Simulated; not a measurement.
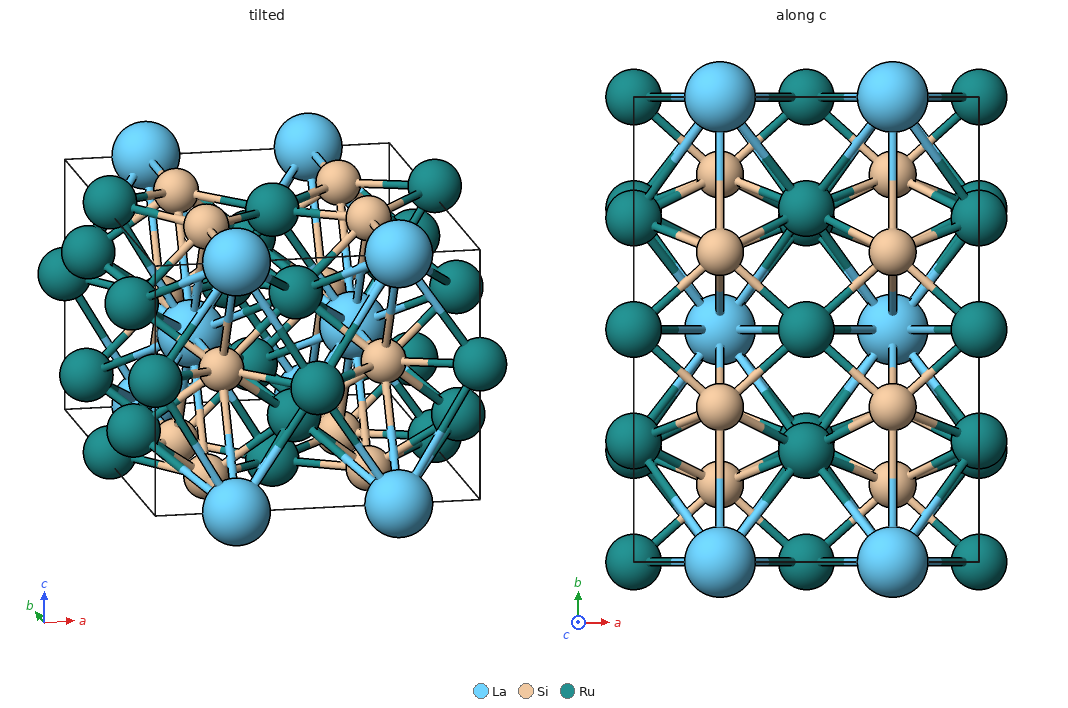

Drawn in the ball-and-stick manner and seen slightly off an axis and along the c axis. Thin lines show the conventional unit cell, with boundary atoms drawn in all their periodic places. Cell: a = 7.272 Å, b = 9.791 Å, c = 5.653 Å, α = 90.00°, β = 90.00°, γ = 90.00°.

It has the composition LaSi2Ru3. The symmetry is that of Amm2 (No. 38), on a base-centred orthorhombic lattice. Cell content 4 La, 8 Si, 12 Ru; Z = 4. The La atoms are each bonded to twelve Ru and six Si (about 3.2 to 3.6 Å to Ru, 3.3 Å to Si). Si is linked to six Ru and three La (about 2.4 Å to Ru, 3.3 Å to La). Not all metal-metal contacts are counted. The bonds build a three-dimensional framework.

The cell started as a structure as deposited in the Crystallography Open Database. The cell was then strained or its atoms displaced on purpose. An electronic-structure calculation with the program was run on it.

Time and hardware: the PBE single point behind this (12 atoms in its input) took 27 s of wall time on 4 threads of AMD EPYC 7R43 (Zen 3), with a peak memory of 0.94 GiB. The host was shared, so the time is rough. The program was a development build.
